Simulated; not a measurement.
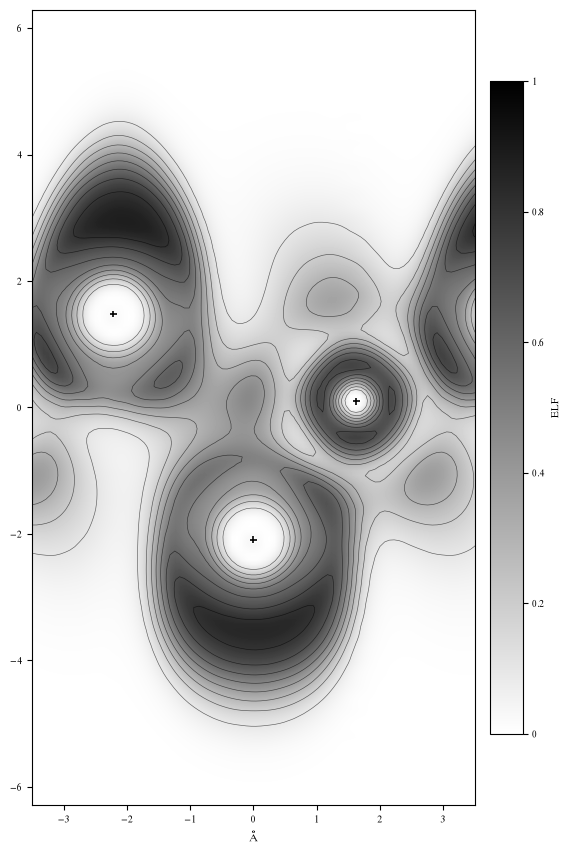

The electron localisation function on a plane through atoms (crosses mark nuclei in the plane).

All numbers below come from an electronic-structure code, DFT PBE+D3(BJ), scalar-relativistic, plane waves, PAW.

Candidates:
A. Te2W (slab), a = 3.45 Å, b = 6.31 Å, c = 34.39 Å, α = 90.00°, β = 90.00°, γ = 90.00°. Changed on purpose from its base cell (strain along y +0.008, atoms relaxed).
B. PtSe2 (slab), a = 3.71 Å, b = 3.71 Å, c = 31.12 Å, α = 90.00°, β = 90.00°, γ = 120.00°. 

Which candidate gave the map?

Answer. Candidate A: Te2W on the (100) plane of the calculation cell, a cut from vacuum to vacuum, which holds Te and W. Te–W (2.73 Å): the ELF is about 0.45 at the midpoint.

Time and hardware: of two timed runs behind this, the shorter took 33 s of wall time and the longer 72 s, on 1 to 2 threads of AMD EPYC 9R45 (Zen 5) or Intel Xeon 6975P-C (Granite Rapids). Shared hosts; development build.
